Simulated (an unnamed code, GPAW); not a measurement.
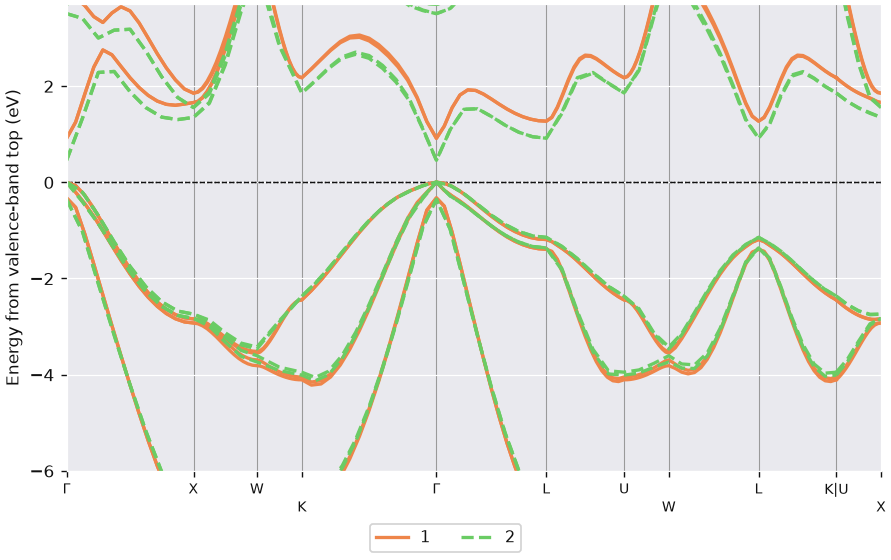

Band structures of zincblende GaAs, space group F-43m, 2 atoms in the primitive cell (cubic a = 5.654 Å), by two methods on the same cell. Each is counted from its own valence-band top.

> Which curve is which? The methods: AM05+SOC (GPAW), r2SCAN+SOC (unnamed code).

1 is r2SCAN+SOC (unnamed code); 2 is AM05+SOC (GPAW). r2SCAN+SOC (unnamed code) gives a gap of 0.91 eV along the path and AM05+SOC (GPAW) gives a gap of 0.45 eV along the path.

Settings. r2SCAN+SOC (unnamed code): r2SCAN with D4 dispersion, unnamed-code PAW, spin-orbit coupling, no magnetisation, 8×8×8 k mesh, 500 eV cutoff, fixed occupations (unnamed code). AM05+SOC (GPAW): PAW data sets generated in the run's folder for this functional, spin-orbit coupling, no magnetisation, 8×8×8 k mesh, 600 eV cutoff, Fermi-Dirac smearing of 0.05 eV (GPAW 26.7.0).

The two runs differ in program as well. LDA, GGA and most meta-GGA functionals understate gaps. r2SCAN+SOC (unnamed code): the PAW data sets were made with another functional. AM05+SOC (GPAW): spin-orbit coupling was added after a scalar SCF, so levels and gaps hold it while energy, forces, pressure and moments don't. AM05+SOC (GPAW): this program's spin-orbit splittings come out too wide for heavy elements. AM05+SOC (GPAW): the potentials hold the d shell of Ga in the core, which widens gaps.

Wall times with 2 atoms in the input: unnamed code, 56 s on 2 threads of Arm Neoverse V2. The hosts were shared, and the unnamed code was a development build.
